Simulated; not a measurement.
## InSb: a changed input and its effect

System: InSb (F-43m, 2 atoms in the cell).
Method of run 1: DFT PBE, scalar-relativistic, plane waves, PAW, no spin polarisation.

The structure derives from an entry of the Crystallography Open Database. Text and figures count atoms from 1; the logs count them from 0 in places.

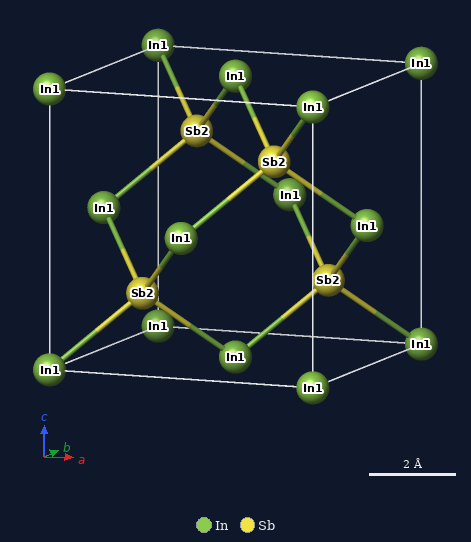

The structure (ball-and-stick view of the cell 4 times as large as that of the calculation, set on its symmetry axes, seen slightly off an axis; atoms are numbered from 1 in the order of the input). An atom can appear more than once, as a periodic image. Near neighbours in the periodic cell (some may lie outside the picture): In has 4 Sb at 2.87 Å; Sb has 4 In at 2.87 Å.

**The input, run 1**
```yaml
crystal:
  lattice:
    - [0.0, 3.3172599326, 3.3172599326]
    - [3.3172599326, 0.0, 3.3172599326]
    - [3.3172599326, 3.3172599326, 0.0]
  atoms:
    - { symbol: In, position: [0.0, 0.0, 0.0] }
    - { symbol: Sb, position: [0.75, 0.75, 0.75] }
basis:
  ecutwfc: 420
  ecutrho_ratio: 4
kpoints:
  mp_grid: { grid: [10, 10, 10] }
hamiltonian:
  xc: pbe
scf:
  occupations: { method: gaussian, width: 0.05 }
output:
  forces: true
  stress: true
  eigenvalues: true
```

Command:
```bash
dft run input.yaml --threads 4 --pin off --max-ram 7168MiB --backend cpu --events-out ev --progress --plain --runs-dir out
```

Hardware: 4 threads of Arm Neoverse V2, 24 GiB of memory available, shared host.

**Output, shortened to warnings, some set-up lines, iterations and results (run 1)**
```
Basis set: ecut = 420 eV, 1411 PW (Γ), exchange–correlation on 64×64×64 points (8 copies of the dense FFT grid, shifted against one another)
Symmetry: 24 space group operations
k-points: 47 of 1000 (time reversal used)
Initial density: superposition of atomic densities (neutral atoms: chi_scale 0, normalization atom), corrected by the library's trained network
[...]
SCF iter   1: F=—  HF=-12082.589454 eV  |F-HF|=—  |Δ(HF+E_count)|=         —  Δρ=1.64e-3  dr2=4.90e-3  ethr=1.77e-3  ⟨swp⟩=6.2  Hψ=4445  notcnv=0
SCF iter   2: F=—  HF=-12082.586862 eV  |F-HF|=—  |Δ(HF+E_count)|=   2.59e-3  Δρ=7.65e-4  dr2=5.31e-4  ethr=1.75e-5  ⟨swp⟩=2.0  Hψ=1832  notcnv=0
SCF iter   3: F=—  HF=-12082.586933 eV  |F-HF|=—  |Δ(HF+E_count)|=   7.04e-5  Δρ=2.33e-4  dr2=6.07e-5  ethr=1.90e-6  ⟨swp⟩=2.0  Hψ=1267  notcnv=0
SCF iter   4: F=—  HF=-12082.587022 eV  |F-HF|=—  |Δ(HF+E_count)|=   8.98e-5  Δρ=8.40e-5  dr2=4.94e-6  ethr=2.17e-7  ⟨swp⟩=2.0  Hψ=1035  notcnv=0
SCF iter   5: F=—  HF=-12082.587039 eV  |F-HF|=—  |Δ(HF+E_count)|=   1.61e-5  Δρ=3.35e-5  dr2=5.31e-7  ethr=1.76e-8  ⟨swp⟩=2.0  Hψ=1270  notcnv=0
SCF iter   6: F=-12082.587038 eV  HF=-12082.587038 eV  |F-HF|=5.32e-8  |Δ(HF+E_count)|=   2.28e-7  Δρ=1.46e-5  dr2=9.84e-8  ethr=3.57e-10  ⟨swp⟩=6.4  Hψ=3831  notcnv=0
SCF 1 converged in 6 iterations: F = -12082.587038 eV  dr2 = 9.84e-8
SCF converged after 6 iterations
Free energy (F): -12082.587038 eV
Harris-Foulkes:  -12082.587038 eV  (|F-HF|=5.32e-8)
Internal energy: -12082.586961 eV  (E = F + TS)
E sigma→0 (E₀):  -12082.587000 eV
Entropy (-TS):   -0.000077 eV (-0.039 meV/atom)
Fermi energy:    6.524709 eV
--- Per-component energies (eV) ---
  E_band       = -281.111763
  E_kinetic    = 449.108654
  E_local      = -3289.127873  (includes V_loc(G=0)·N_el)
  E_nonlocal   = 729.679774
  E_hartree    = 1411.636801
  E_xc         = -353.023153
  E_vxc        = -194.583848  (∫ρ·V_xc dr)
  E_paw        = -8731.102111  (= ΣΔE_a)
  E_vpaw       = -799.478143  (= ΣTr[D̂ρ^β])
  E_aug_tail   = 0.000024  (compensation charges beyond the density's cutoff)
  E_ewald      = -2299.759078
  E_smearing   = -0.000077  (= −TS)
  E_closure    = -0.000000  (closes the sum)
  Σ components = -12082.587038   (vs F -12082.587038, Δ=0.00e0)
--- Forces (eV/Å), atoms counted from 1 ---
  atom   1  In    -0.00000000     0.00000000    -0.00000000
  atom   2  Sb     0.00000000    -0.00000000     0.00000000
  max |Σ_I F_I| component: 6.48e-17 eV/Å
--- Stress (GPa, compression-positive) ---
        0.009743       0.000000       0.000000
       -0.000000       0.009743       0.000000
       -0.000000       0.000000       0.009743
  P = ⅓ Tr σ = 0.0097 GPa (0.097 kbar)
```

The input of run 2 differs as follows (lines with − go, lines with + come):
```diff
-  mp_grid: { grid: [10, 10, 10] }
+  mp_grid: { grid: [10, 9, 11] }
+  max_iter: 60
-  eigenvalues: true
```

What does this change do to the results?

The free energy of run 2 is 0.13 meV per atom lower, which comes mainly from the change of mesh; a solver setting shouldn't move a converged energy. The SCF takes 7 iterations against 6. The irreducible k-points go from 47 to 496.

**Output, shortened to warnings, some set-up lines, iterations and results (run 2)**
```
Warning: crystal.symmetry: narrowed to the stabiliser of the k-point mesh — unitary ops 24 → 1; excluded 23 operations that carry a point of the 10×9×11 mesh (shift [0, 0, 0]) off the mesh (the run samples exactly the mesh kpoints.mp_grid names, as under crystal.symmetry.detect: false, and its converged state has the mesh's symmetry, not the crystal's; ε∞, the Born charges and the force constants …
Basis set: ecut = 420 eV, 1411 PW (Γ), exchange–correlation on 64×64×64 points (8 copies of the dense FFT grid, shifted against one another)
Symmetry: 1 space group operations
k-points: 496 of 990 (time reversal used)
Initial density: superposition of atomic densities (neutral atoms: chi_scale 0, normalization atom), corrected by the library's trained network
[...]
SCF iter   1: F=—  HF=-12082.589747 eV  |F-HF|=—  |Δ(HF+E_count)|=         —  Δρ=1.65e-3  dr2=4.94e-3  ethr=1.77e-3  ⟨swp⟩=6.1  Hψ=46994  notcnv=0
SCF iter   2: F=—  HF=-12082.587116 eV  |F-HF|=—  |Δ(HF+E_count)|=   2.63e-3  Δρ=7.74e-4  dr2=5.42e-4  ethr=1.76e-5  ⟨swp⟩=2.0  Hψ=19343  notcnv=0
SCF iter   3: F=—  HF=-12082.587182 eV  |F-HF|=—  |Δ(HF+E_count)|=   6.61e-5  Δρ=2.35e-4  dr2=6.12e-5  ethr=1.93e-6  ⟨swp⟩=2.0  Hψ=13383  notcnv=0
SCF iter   4: F=—  HF=-12082.587275 eV  |F-HF|=—  |Δ(HF+E_count)|=   9.32e-5  Δρ=8.46e-5  dr2=4.99e-6  ethr=2.19e-7  ⟨swp⟩=2.0  Hψ=10913  notcnv=0
SCF iter   5: F=—  HF=-12082.587291 eV  |F-HF|=—  |Δ(HF+E_count)|=   1.61e-5  Δρ=3.48e-5  dr2=5.81e-7  ethr=1.78e-8  ⟨swp⟩=2.4  Hψ=16067  notcnv=0
SCF iter   6: F=—  HF=-12082.587291 eV  |F-HF|=—  |Δ(HF+E_count)|=   2.52e-7  Δρ=1.54e-5  dr2=1.09e-7  ethr=3.57e-10  ⟨swp⟩=5.0  Hψ=31654  notcnv=0
SCF iter   7: F=-12082.587291 eV  HF=-12082.587291 eV  |F-HF|=1.64e-9  |Δ(HF+E_count)|=   4.81e-9  Δρ=2.24e-6  dr2=2.43e-9  ethr=3.57e-10  ⟨swp⟩=4.0  Hψ=29277  notcnv=0
SCF 1 converged in 7 iterations: F = -12082.587291 eV  dr2 = 2.43e-9
SCF converged after 7 iterations
Free energy (F): -12082.587291 eV
Harris-Foulkes:  -12082.587291 eV  (|F-HF|=1.64e-9)
Internal energy: -12082.587212 eV  (E = F + TS)
E sigma→0 (E₀):  -12082.587252 eV
Entropy (-TS):   -0.000079 eV (-0.039 meV/atom)
Fermi energy:    6.524529 eV
--- Per-component energies (eV) ---
  E_band       = -281.125753
  E_kinetic    = 449.105281
  E_local      = -3289.131142  (includes V_loc(G=0)·N_el)
  E_nonlocal   = 729.684301
  E_hartree    = 1411.638087
  E_xc         = -353.023212
  E_vxc        = -194.583637  (∫ρ·V_xc dr)
  E_paw        = -8731.101473  (= ΣΔE_a)
  E_vpaw       = -799.474710  (= ΣTr[D̂ρ^β])
  E_aug_tail   = 0.000024  (compensation charges beyond the density's cutoff)
  E_ewald      = -2299.759078
  E_smearing   = -0.000079  (= −TS)
  E_closure    = -0.000000  (closes the sum)
  Σ components = -12082.587291   (vs F -12082.587291, Δ=0.00e0)
--- Forces (eV/Å), atoms counted from 1 ---
  atom   1  In     0.00029569     0.00038185     0.00056889
  atom   2  Sb    -0.00029653    -0.00038360    -0.00057008
  max |Σ_I F_I| component: 1.75e-6 eV/Å
--- Stress (GPa, compression-positive) ---
        0.012014      -0.000884       0.004533
       -0.000884       0.008738       0.000585
        0.004533       0.000585       0.011545
  P = ⅓ Tr σ = 0.0108 GPa (0.108 kbar)
```

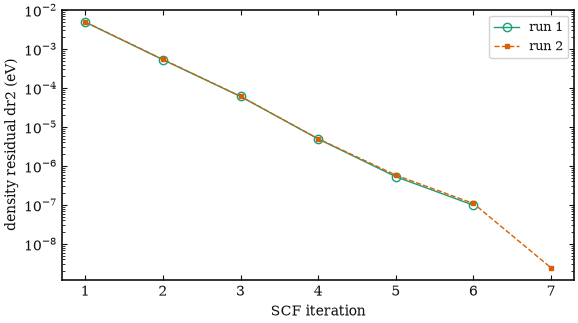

Convergence of the two runs: density residual dr2 against the SCF iteration. Run 1 takes 6 iterations in all, and run 2 takes 7.

**The two runs side by side**

```tsv
quantity	run 1	run 2
outcome	converged	converged
free energy per atom (eV)	−6041.2935	−6041.2936
gap on the mesh (eV)	0.00	–
pressure (GPa)	0.01	0.01
largest force (eV/Å)	0.000	0.001
SCF iterations	6	7
irreducible k-points	47	496
plane waves at Γ	1411	1411
wall time (shared host)	1.7 s	18 s
```

For run 2: This input holds a deliberate fault: a mesh that breaks the symmetry (`kpoints.mp_grid.grid`). It hardly changed the energy here: the run converged to that of the sound run within 1 meV per atom. Warnings: the k-point mesh lowers the symmetry that the run can use.
